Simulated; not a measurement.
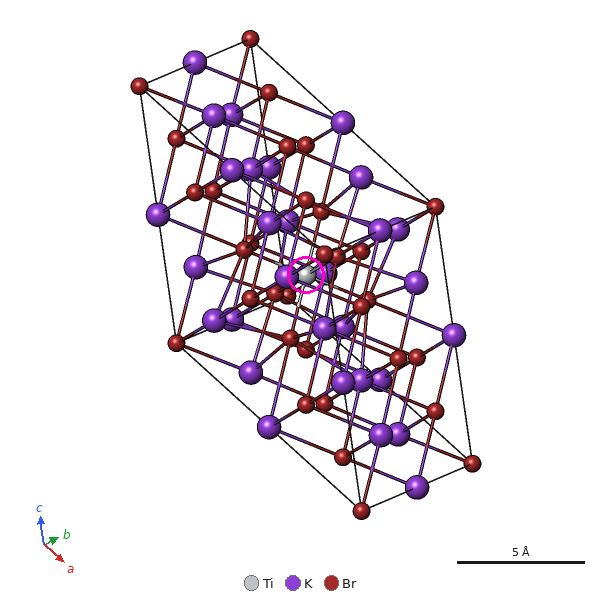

A ball-and-stick picture of a crystal structure, seen slightly off an axis. The supercell is drawn as a box. The host is KBr, in a cell of 32 sites, and the cell carries a charge of +1. A ring marks the defect's site.

Identify the point defect.

Answer. Titanium on a potassium site (a substitutional impurity). It is bonded to six Br in an octahedral arrangement at about 2.8 Å.

Run with an electronic-structure code, DFT PBE, scalar-relativistic, plane waves, PAW and these settings: a basis cut at 420 eV, k-points on a 2×2×2 grid, Gaussian smearing of 0.01 eV, collinear spins.

Is the defect spin-polarised?

Answer. Yes, a net moment of 2.0 μB per cell in this solution.

The atoms were relaxed in the host's cell with DFT PBE, scalar-relativistic, plane waves, PAW.

Timing: the PBE relaxation behind this (32 atoms in its input) took 43 s of wall time on 4 threads of Arm Neoverse V2, with a peak memory of 3.3 GiB. The machine was shared with other jobs. The program was a development build.
